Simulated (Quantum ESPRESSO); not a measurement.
## Cu: 7 runs along one coordinate

System: Cu (Cmcm, 2 atoms in the cell).
Method: Kohn-Sham DFT of a periodic cell, r2SCAN, SG15 PBE 1.2, no spin polarisation (Quantum ESPRESSO 7.5).

The 7 runs differ only in the geometry, by an even scaling of the cell at fixed fractional positions. The structure derives from a Materials Project entry.

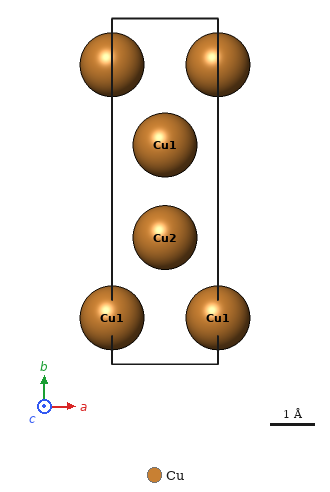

Figure 1. The structure of run 4 (spheres-only view of the cell 2 times as large as that of the calculation, set on its symmetry axes, along the c axis; atoms are numbered from 1 in the order of the input). An atom can appear more than once, as a periodic image.

### Input of run 4
```
&CONTROL
  calculation = 'scf'
  prefix = 'pwscf'
  outdir = './tmp'
  pseudo_dir = './pseudo'
  tstress = .true.
  disk_io = 'nowf'
/
&SYSTEM
  ibrav = 0
  nat = 2
  ntyp = 1
  ecutwfc = 88
  nbnd = 27
  input_dft = 'r2scan'
  occupations = 'smearing'
  smearing = 'fd'
  degauss = 0.00367493
  nosym = .true.
  nr1 = 48
  nr2 = 48
  nr3 = 32
/
&ELECTRONS
  conv_thr = 1d-08
  electron_maxstep = 120
  mixing_beta = 0.5
/
ATOMIC_SPECIES
Cu    63.5460 Cu_ONCV_PBE-1.2.upf
CELL_PARAMETERS angstrom
   1.2184636900   -3.9763780104    0.0000000000
   1.2184636900    3.9763780104    0.0000000000
   0.0000000000    0.0000000000    2.4754955235
ATOMIC_POSITIONS crystal
Cu     0.8661333500    0.1338666500    0.7500000000
Cu     0.1338666500    0.8661333500    0.2500000000
K_POINTS automatic
4 4 4 0 0 0
```

Command:
```bash
OMP_NUM_THREADS=1 mpirun -n 2 pw.x -nk 2 -in pw.in > pw.out
```

Run 2 differs from it as follows:
```diff
-   1.2184636900   -3.9763780104    0.0000000000
-   1.2184636900    3.9763780104    0.0000000000
-   0.0000000000    0.0000000000    2.4754955235
+   1.2019959458   -3.9226365845    0.0000000000
+   1.2019959458    3.9226365845    0.0000000000
+   0.0000000000    0.0000000000    2.4420387800
```

### Results, with one run withheld

```csv
run,volume per atom (Å³),"free energy per atom, from the lowest run given (meV)",pressure (GPa)
1,11.274,26.14,11.33
2,11.514,?,?
3,11.754,3.49,3.80
4,11.994,0.00,0.66
5,12.234,0.92,−2.11
6,12.474,5.76,−4.57
7,12.714,14.07,−6.74
```

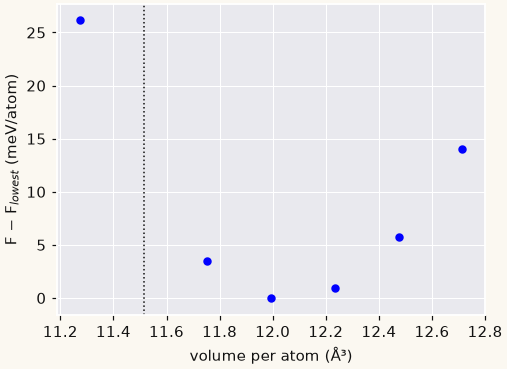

Figure 2. Free energy per atom of the runs given; the dotted line marks run 2.

What should run 2 give?

A cubic polynomial in V^(−2/3) (the Birch–Murnaghan form), fitted to the 6 runs given, misses them by at most 0.01 meV per atom. With x = V^(−2/3) − 0.19017 Å⁻², it reads F = −0.16878 + 12.309 x + 3.3576e+05 x² + 1.0037e+06 x³ (meV per atom). At run 2 it gives 11.99 meV per atom, and the run itself gives 12.00. The slope of the fit gives a pressure −dF/dV of 7.48 GPa there, and the run prints 7.33 GPa. The two needn't agree exactly: the fit is approximate, and the printed stress carries an error of its own. The fit has its minimum at 12.060 Å³ per atom, where V d²F/dV² gives 143 GPa. Cell shape and fractional positions are held, so this is the stiffness under even scaling; the relaxed bulk modulus wasn't computed.

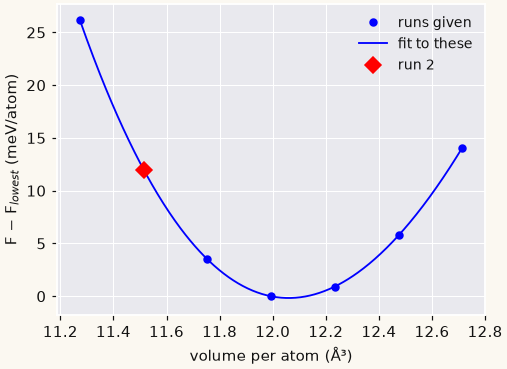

Figure 3. The fit and the withheld run.

### Some lines of the output (run 2)
```
[...]
     total energy              =    -730.45828035 Ry
     total energy              =    -730.46271690 Ry
     total energy              =    -730.46360497 Ry
     total energy              =    -730.46374867 Ry
     total energy              =    -730.46375955 Ry
     total energy              =    -730.46376278 Ry
     total energy              =    -730.46376305 Ry
     total energy              =    -730.46376307 Ry
     total energy              =    -730.46376309 Ry
     the Fermi energy is    18.3299 ev
!    total energy              =    -730.46376309 Ry
     The total energy is F=E-TS. E is the sum of the following terms:
     Computing stress (Cartesian axis) and pressure
          total   stress  (Ry/bohr**3)                   (kbar)     P=       73.29
```

Notes: Further notes kept with the run: potentials made for another functional. Points of doubt noted for this run: coarse mesh; potentials made for another functional. The k-point mesh may be coarse for a cell of this size, so the results may not be converged.

Timing: 7 timed runs behind this (r2SCAN single point; inputs of 2 atoms) took 39 to 42 s of wall time each (median 41 s), on 2 MPI ranks of Intel Xeon 6975P-C (Granite Rapids). The hosts were shared with other jobs, which can slow a run.
